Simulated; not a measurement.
**Run report: GdRh, single-point calculation**

System: GdRh (2 atoms in the cell).
Method: DFT, r2SCAN, PAW with the program's default frozen-core files, scalar-relativistic, no spin polarisation.

The structure derives from an entry of the Crystallography Open Database. It belongs to a series of runs on one base structure; here: no spin polarisation, PAW files. Figures and captions count atoms from 1; the log counts them from 0 in places.

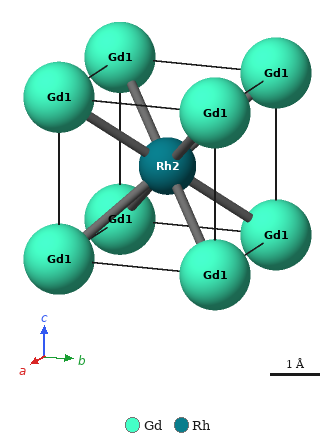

Fig. 1: The structure as given in the input (ball-and-stick view of the cell of the calculation, seen slightly off an axis; atoms are numbered from 1 in the order of the input). Near neighbours in the crystal (not all of them lie inside the picture): Gd has 8 Rh at 2.97 Å; Rh has 8 Gd at 2.97 Å.

Results in brief:

| quantity | value |
| --- | --- |
| outcome | converged |
| space group (tolerance 0.01 Å) | Pm-3m (221) |
| electrons treated | 35 |
| free energy | −15754.7721 eV |
| Fermi energy | 17.130 eV |
| pressure | −0.69 GPa |
| electronic character | metal |
| largest force (length of the vector) | under 0.001 eV/Å |
| hardware | 1 thread of Arm Neoverse V2, 24 GiB of memory available, shared host |
| wall time | 30 s |
| peak memory | 0.4 GiB |

Notes:

Warnings of the run: the search outside the symmetry group is no proof of a minimum. The f shell of Gd is treated without spin polarisation, U or localised f states, so volume, moduli and energies can differ much from those of the real material.

Input:
```yaml
crystal:
  lattice:
    - [3.435, 0.0, 0.0]
    - [0.0, 3.435, 0.0]
    - [0.0, 0.0, 3.435]
  atoms:
    - { symbol: Gd, position: [0.0, 0.0, 0.0] }
    - { symbol: Rh, position: [0.5, 0.5, 0.5] }
kpoints:
  mp_grid: { grid: [8, 8, 8] }
scf:
  occupations: { method: fermi_dirac, width: 0.03 }
hamiltonian:
  xc: r2scan
  pseudopotentials: { kind: paw }
output:
  forces: true
  stress: true
  eigenvalues: true
  populations: true
  dos: { projected: true, de: 0.1, e_range: [-8, 5] }
```

Command:
```bash
dft run input.yaml --threads 1 --pin off --max-ram 3072MiB --backend cpu --events-out ev --progress --plain --runs-dir out
```

Log:
```
Gd: projections on atomic orbitals take those of the free atom [Kr 4d10] 4f7 5s2 5p6 5d1 6s2, of charge +0.00 (hamiltonian.pseudopotentials.projection_atoms); the dataset's partial waves leave at most 2.5e-4 of an orbital's norm unspanned inside its sphere
band count auto-derived: 24 (N_el = 35.0; filled up to band 18; 22 by the electrons, moments and atoms)
Engine: dft, aarch64-unknown-linux-gnu
Pseudopotentials: kind: paw
Pseudopotential: Gd, paw, valence charge 18, recommended cutoff 500 eV (meta_gga), Gd.paw
Pseudopotential: Rh, paw, valence charge 17, recommended cutoff 500 eV (meta_gga), Rh.paw
Functional definition: r2SCAN
  parameter k0 = 0.174
  parameter k1 = 0.065
  parameter a1 = 4.9479
  exchange = r2scan_x(k0 = k0, k1 = k1, a1 = a1)
  correlation = r2scan_c
Crystal: 2 atoms, lattice volume = 40.530 Å³
Basis set: ecut = 500 eV, 1021 PW (Γ), exchange–correlation on 108×108×108 points (64 copies of the dense FFT grid, shifted against one another)
Bands: 24, of which v1, the nominal top of the filled ones, is band 18 counted from 1 (17 counted from 0)
Symmetry: 48 space group operations
Space group: Pm-3m (ITA 221), of the structure as read, at distance tolerance 3.4e-5 Å
k-points: 35 of 512
Non-local potential: Gd, projectors of the file, l = 0: 3, l = 1: 2, l = 2: 2, l = 3: 3
Non-local potential: Rh, projectors of the file, l = 0: 3, l = 1: 2, l = 2: 2, l = 3: 1
PAW form: soft (Blöchl's): semilocal exchange-correlation on the pseudo side does not see the compensation charge
PAW frozen core: Gd, regenerated for the run's functional (the file was generated under x = pbe(κ = 0.804, μ = 0.2195149727645171), c = pbe(β = 0.06672455060314922))
PAW frozen core: Rh, regenerated for the run's functional (the file was generated under x = pbe(κ = 0.804, μ = 0.2195149727645171), c = pbe(β = 0.06672455060314922))
PAW one-centre angular grid: Gd, 2702 points (default); XC on 224 Gauss nodes
PAW one-centre angular grid: Rh, 590 points (default); XC on 160 Gauss nodes
Initial density: superposition of atomic densities (chi_scale 0.1, normalization cell, long waves kept (reshape's long-wave potential 0.00 eV rms))
Initial wavefunctions: pseudopotential atomic-orbital guess
Functional: x = r2scan, c = r2scan; τ floored in thin density (d = 2e-4 eV/Å³)
SCF iter   1: F=—  HF=-15774.939876 eV  |F-HF|=—  |Δ(HF+E_count)|=         —  Δρ=2.99e-1  dr2=6.26e1  dr2_τ=2.46e0  ethr=3.10e-3  ⟨swp⟩=5.1  Hψ=3221  notcnv=0
preconditioner: auto → Kerker (q_TF=auto, 2.662 Å⁻¹)  [metal: Δε(μ)=0.028 eV  Ē_g=8.964 eV  σ=0.030 eV  W_gap=0.23  n_scr=18 (ndim 8)  ℏωp=29.2 eV  f_vac=0.000  D(μ)=3.63/eV (n_scr^D=32)]
SCF iter   2: F=—  HF=-15753.692519 eV  |F-HF|=—  |Δ(HF+E_count)|=    2.12e1  Δρ=1.23e-1  dr2=7.81e0  dr2_τ=3.32e0  ethr=3.10e-3  ⟨swp⟩=3.9  Hψ=2528  notcnv=0  defer=33
SCF iter   3: F=—  HF=-15752.140232 eV  |F-HF|=—  |Δ(HF+E_count)|=    1.55e0  Δρ=3.01e-2  dr2=3.82e-1  dr2_τ=5.11e-2  ethr=3.10e-3  ⟨swp⟩=3.1  Hψ=1983  notcnv=0
SCF iter   4: F=—  HF=-15752.207625 eV  |F-HF|=—  |Δ(HF+E_count)|=   6.74e-2  Δρ=8.33e-3  dr2=1.14e-2  dr2_τ=3.09e-3  ethr=1.09e-3  ⟨swp⟩=3.0  Hψ=1954  notcnv=0
SCF iter   5: F=—  HF=-15752.199839 eV  |F-HF|=—  |Δ(HF+E_count)|=   7.79e-3  Δρ=4.36e-3  dr2=8.51e-3  dr2_τ=7.24e-4  ethr=3.25e-5  ⟨swp⟩=2.1  Hψ=1686  notcnv=0
SCF iter   6: F=—  HF=-15752.222234 eV  |F-HF|=—  |Δ(HF+E_count)|=         —  Δρ=5.17e-2  dr2=1.42e-1  dr2_τ=2.31e-2  ethr=2.43e-5  ⟨swp⟩=2.0  Hψ=1549  notcnv=0
Mixer restart at iter 6: flushing history
SCF iter   7: F=—  HF=-15754.311168 eV  |F-HF|=—  |Δ(HF+E_count)|=    2.09e0  Δρ=1.55e-2  dr2=2.31e-2  dr2_τ=3.94e-3  ethr=2.43e-5  ⟨swp⟩=2.9  Hψ=1977  notcnv=2
SCF iter   8: F=—  HF=-15754.446680 eV  |F-HF|=—  |Δ(HF+E_count)|=   1.36e-1  Δρ=9.81e-3  dr2=5.40e-2  dr2_τ=5.15e-3  ethr=2.43e-5  ⟨swp⟩=2.3  Hψ=1779  notcnv=0  defer=19
SCF iter   9: F=—  HF=-15754.439111 eV  |F-HF|=—  |Δ(HF+E_count)|=   7.57e-3  Δρ=1.34e-3  dr2=6.52e-4  dr2_τ=6.31e-6  ethr=2.43e-5  ⟨swp⟩=2.0  Hψ=1748  notcnv=0  defer=33
SCF iter  10: F=—  HF=-15754.438073 eV  |F-HF|=—  |Δ(HF+E_count)|=         —  Δρ=8.45e-4  dr2=3.54e-4  dr2_τ=3.86e-6  ethr=1.86e-6  ⟨swp⟩=2.0  Hψ=1159  notcnv=0  defer=33
Mixer restart at iter 10: flushing history
SCF iter  11: F=—  HF=-15754.437006 eV  |F-HF|=—  |Δ(HF+E_count)|=   1.07e-3  Δρ=4.49e-4  dr2=6.39e-5  dr2_τ=1.88e-5  ethr=1.01e-6  ⟨swp⟩=2.0  Hψ=1484  notcnv=0  defer=33
SCF iter  12: F=—  HF=-15754.437144 eV  |F-HF|=—  |Δ(HF+E_count)|=   1.38e-4  Δρ=3.47e-4  dr2=7.00e-5  dr2_τ=8.50e-7  ethr=1.83e-7  ⟨swp⟩=2.0  Hψ=1475  notcnv=0  defer=33
SCF iter  13: F=—  HF=-15754.436973 eV  |F-HF|=—  |Δ(HF+E_count)|=   1.72e-4  Δρ=1.17e-4  dr2=8.03e-6  dr2_τ=6.55e-8  ethr=1.83e-7  ⟨swp⟩=2.0  Hψ=1330  notcnv=0  defer=33
SCF iter  14: F=—  HF=-15754.436955 eV  |F-HF|=—  |Δ(HF+E_count)|=   1.77e-5  Δρ=3.77e-5  dr2=7.88e-7  dr2_τ=5.84e-8  ethr=2.30e-8  ⟨swp⟩=2.0  Hψ=1322  notcnv=0  defer=33
SCF iter  15: F=—  HF=-15754.436955 eV  |F-HF|=—  |Δ(HF+E_count)|=   8.44e-8  Δρ=6.46e-6  dr2=1.07e-8  dr2_τ=2.08e-9  ethr=2.25e-9  ⟨swp⟩=2.0  Hψ=1158  notcnv=0  defer=33
SCF iter  16: F=-15754.436955 eV  HF=-15754.436955 eV  |F-HF|=4.35e-8  |Δ(HF+E_count)|=   1.27e-9  Δρ=9.64e-6  dr2=3.64e-8  dr2_τ=1.27e-10  ethr=3.06e-11  ⟨swp⟩=5.7  Hψ=3306  notcnv=0
SCF 1 converged in 16 iterations: F = -15754.436955 eV  dr2 = 3.64e-8
  greatest PAW one-centre occupation: 1.000 electrons in one spin orbital (limit 2), on the Rh atom at site 1 (counted from 0), in its partial waves of l = 1
Symmetry: 24 space group operations
k-points: 45 of 512
SCF iter   1: F=-15702.790803 eV  HF=-15774.939870 eV  |F-HF|=7.21e1  |Δ(HF+E_count)|=         —  Δρ=2.99e-1  dr2=6.26e1  dr2_τ=2.46e0  ethr=3.10e-3  ⟨swp⟩=5.1  Hψ=4143  notcnv=0
SCF iter   2: F=-15746.575556 eV  HF=-15753.692482 eV  |F-HF|=7.12e0  |Δ(HF+E_count)|=    2.12e1  Δρ=1.23e-1  dr2=7.81e0  dr2_τ=3.32e0  ethr=3.10e-3  ⟨swp⟩=3.8  Hψ=3251  notcnv=0  defer=42
SCF iter   3: F=-15751.973624 eV  HF=-15752.140229 eV  |F-HF|=1.67e-1  |Δ(HF+E_count)|=    1.55e0  Δρ=3.01e-2  dr2=3.82e-1  dr2_τ=5.11e-2  ethr=3.10e-3  ⟨swp⟩=3.2  Hψ=2550  notcnv=0
SCF iter   4: F=-15752.159229 eV  HF=-15752.207630 eV  |F-HF|=4.84e-2  |Δ(HF+E_count)|=   6.74e-2  Δρ=8.33e-3  dr2=1.14e-2  dr2_τ=3.09e-3  ethr=1.09e-3  ⟨swp⟩=3.0  Hψ=2508  notcnv=0
SCF iter   5: F=-15752.172172 eV  HF=-15752.199839 eV  |F-HF|=2.77e-2  |Δ(HF+E_count)|=   7.79e-3  Δρ=4.36e-3  dr2=8.51e-3  dr2_τ=7.24e-4  ethr=3.25e-5  ⟨swp⟩=2.1  Hψ=2166  notcnv=0
SCF iter   6: F=-15754.739748 eV  HF=-15752.222232 eV  |F-HF|=2.52e0  |Δ(HF+E_count)|=         —  Δρ=5.14e-2  dr2=1.46e-1  dr2_τ=2.50e-2  ethr=2.43e-5  ⟨swp⟩=2.0  Hψ=1989  notcnv=0
Mixer restart at iter 6: flushing history
iteration 6: the lowest order of the open f orbitals that was found in this iteration's bands is taken; the next order that was found lies 925 meV over it there
SCF iter   7: F=-15754.760087 eV  HF=-15754.614683 eV  |F-HF|=1.45e-1  |Δ(HF+E_count)|=    2.39e0  Δρ=1.57e-2  dr2=2.44e-2  dr2_τ=4.63e-3  ethr=2.43e-5  ⟨swp⟩=4.0  Hψ=2712  notcnv=0  defer=7
SCF iter   8: F=-15754.733260 eV  HF=-15754.779379 eV  |F-HF|=4.61e-2  |Δ(HF+E_count)|=   1.65e-1  Δρ=1.02e-2  dr2=5.34e-2  dr2_τ=5.33e-3  ethr=2.43e-5  ⟨swp⟩=2.5  Hψ=2181  notcnv=0  defer=4
SCF iter   9: F=-15754.771841 eV  HF=-15754.771973 eV  |F-HF|=1.33e-4  |Δ(HF+E_count)|=   7.41e-3  Δρ=1.29e-3  dr2=4.46e-4  dr2_τ=1.32e-5  ethr=2.43e-5  ⟨swp⟩=2.1  Hψ=2212  notcnv=0  defer=18
SCF iter  10: F=-15754.772093 eV  HF=-15754.772157 eV  |F-HF|=6.45e-5  |Δ(HF+E_count)|=         —  Δρ=3.02e-4  dr2=3.20e-5  dr2_τ=8.93e-6  ethr=1.27e-6  ⟨swp⟩=2.1  Hψ=1981  notcnv=0  defer=18
Mixer restart at iter 10: flushing history
SCF iter  11: F=-15754.772054 eV  HF=-15754.772254 eV  |F-HF|=2.00e-4  |Δ(HF+E_count)|=   9.71e-5  Δρ=3.96e-4  dr2=7.22e-5  dr2_τ=6.02e-7  ethr=9.14e-8  ⟨swp⟩=2.0  Hψ=1942  notcnv=0  defer=18
SCF iter  12: F=-15754.772110 eV  HF=-15754.772119 eV  |F-HF|=9.61e-6  |Δ(HF+E_count)|=   1.35e-4  Δρ=1.38e-4  dr2=6.17e-6  dr2_τ=1.51e-6  ethr=9.14e-8  ⟨swp⟩=2.0  Hψ=1909  notcnv=0  defer=18
SCF iter  13: F=-15754.772114 eV  HF=-15754.772116 eV  |F-HF|=2.22e-6  |Δ(HF+E_count)|=   3.34e-6  Δρ=6.37e-5  dr2=2.05e-6  dr2_τ=1.41e-7  ethr=1.76e-8  ⟨swp⟩=2.2  Hψ=1838  notcnv=0  defer=18
SCF iter  14: F=-15754.772115 eV  HF=-15754.772116 eV  |F-HF|=5.66e-7  |Δ(HF+E_count)|=   1.40e-7  Δρ=3.65e-5  dr2=5.16e-7  dr2_τ=6.08e-8  ethr=5.85e-9  ⟨swp⟩=2.0  Hψ=1513  notcnv=0  defer=18
SCF iter  15: F=-15754.772116 eV  HF=-15754.772116 eV  |F-HF|=1.59e-7  |Δ(HF+E_count)|=   1.54e-7  Δρ=1.31e-5  dr2=6.01e-8  dr2_τ=9.96e-10  ethr=1.48e-9  ⟨swp⟩=2.9  Hψ=1578  notcnv=0  defer=18
SCF iter  16: F=-15754.772116 eV  HF=-15754.772116 eV  |F-HF|=9.03e-8  |Δ(HF+E_count)|=   1.05e-7  Δρ=1.39e-5  dr2=7.88e-8  dr2_τ=3.14e-10  ethr=1.72e-10  ⟨swp⟩=5.3  Hψ=4733  notcnv=0
SCF 2 converged in 16 iterations: F = -15754.772116 eV  dr2 = 7.88e-8
SCF converged after 16 iterations
Free energy (F): -15754.772116 eV
Harris-Foulkes:  -15754.772116 eV  (|F-HF|=9.03e-8)
Internal energy: -15754.754578 eV  (E = F + TS)
E sigma→0 (E₀):  -15754.763347 eV
Entropy (-TS):   -0.017537 eV (-8.769 meV/atom)
Fermi energy:    17.129530 eV
--- Per-component energies (eV) ---
  E_band       = -81.554654
  E_kinetic    = 976.111643
  E_local      = -3619.108481  (includes V_loc(G=0)·N_el)
  E_nonlocal   = 664.344891
  E_hartree    = 1417.245945
  E_xc         = -439.321592
  E_vxc        = -593.232054  (∫ρ·V_xc dr)
  E_paw        = -10079.775296  (= ΣΔE_a)
  E_vpaw       = -380.780704  (= ΣTr[D̂ρ^β])
  E_aug_tail   = 0.000638  (compensation charges beyond the density's cutoff)
  E_vtau       = 36.627879  (kinetic-family band-sum trace: ∫τ·v_τ [+ j·A + Jᵃ·Aᵃ] dr)
  E_ewald      = -4674.221692
  E_core_change = -0.030634  (= ΣΔE_core)
  E_smearing   = -0.017537  (= −TS)
  E_closure    = -0.000000  (closes the sum)
  Σ components = -15754.772116   (vs F -15754.772116, Δ=0.00e0)
--- Forces (eV/Å), atoms counted from 1 ---
  atom   1  Gd    -0.00000000    -0.00000000    -0.00000000
  atom   2  Rh     0.00000000     0.00000000     0.00000000
  max |Σ_I F_I| component: 9.78e-29 eV/Å
--- Stress (GPa, compression-positive) ---
       -0.688093      -0.000000       0.000000
       -0.000000      -0.688093       0.000000
        0.000000       0.000000      -0.688093
  P = ⅓ Tr σ = -0.6881 GPa (-6.881 kbar)
--- Band table (eV; the first three rows and the last of 45) ---
  k-point 0: bands = ["-62.8542", "-29.9788", "-29.9788", "-29.9788", "-25.9639", "-3.2127", "-3.2127", "-3.2127", "11.6475", "13.4081", "13.4081", "15.5691", "15.5691", "15.5691", "16.7614", "16.7614", "16.7614", "16.9430", "18.8539", "18.8539", "18.8539", "20.2672", "20.2672", "24.8339"]
  k-point 1: bands = ["-62.8540", "-29.9845", "-29.9784", "-29.9784", "-25.9546", "-3.3356", "-3.2064", "-3.2063", "11.9837", "13.5040", "13.6263", "15.5094", "15.5321", "15.5629", "16.7468", "16.7802", "16.8128", "16.9972", "18.8335", "18.8724", "18.8855", "20.0506", "20.3544", "23.5165"]
  k-point 2: bands = ["-62.8535", "-29.9984", "-29.9774", "-29.9773", "-25.9321", "-3.6197", "-3.1914", "-3.1910", "12.8908", "13.7583", "14.1701", "15.3895", "15.4534", "15.5492", "16.7187", "16.8352", "16.9253", "17.1318", "18.7720", "18.9241", "18.9571", "19.5215", "20.1810", "21.9515"]
  k-point 44: bands = ["-62.8500", "-30.0037", "-30.0037", "-30.0037", "-25.8175", "-3.7835", "-3.7835", "-3.7835", "15.0652", "15.0652", "15.0652", "16.5496", "16.5496", "16.5496", "16.6422", "16.6878", "16.6878", "16.7843", "16.7843", "16.7843", "18.9836", "18.9836", "18.9836", "23.0314"]
--- Löwdin populations: 2 sites ---
  site symbol       q [e]
     0     Gd     17.8321
     1     Rh     17.0789
  spilling = 0.002543 (of n_electrons = 35.000000)
```

File populations.tsv:
```
# site	symbol	l	j	q
# orbitals = lowdin
# n_electrons = 35.000000
# spilling = 0.002543
# projection_atom_Gd: [Kr 4d10] 4f7 5s2 5p6 5d1 6s2
0	Gd	0_5S	-	1.955692
0	Gd	0_6S	-	0.590442
0	Gd	1_5P	-	5.944537
0	Gd	2_5D	-	1.834118
0	Gd	3_4F	-	7.507339
1	Rh	0_4S	-	1.979270
1	Rh	0_5S	-	0.692709
1	Rh	1_4P	-	5.967579
1	Rh	2_4D	-	8.439304
```

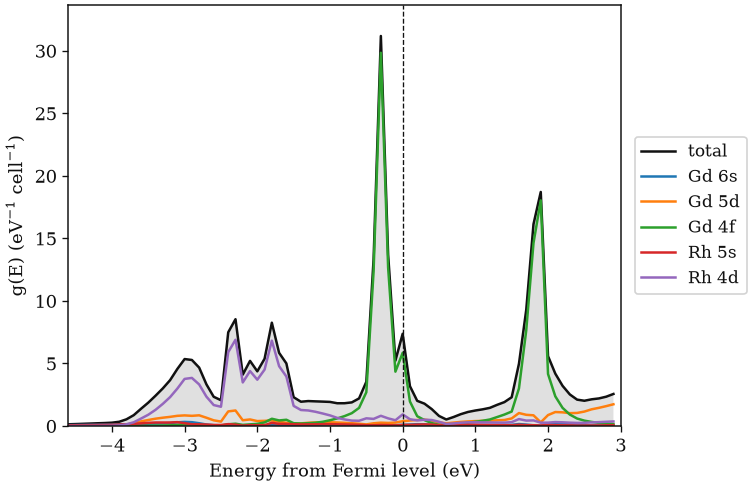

Fig. 2: Density of states (projected on Löwdin-orthogonalised atomic shells), with energies from the Fermi level. There are states at the Fermi level: a metal at this level of theory.
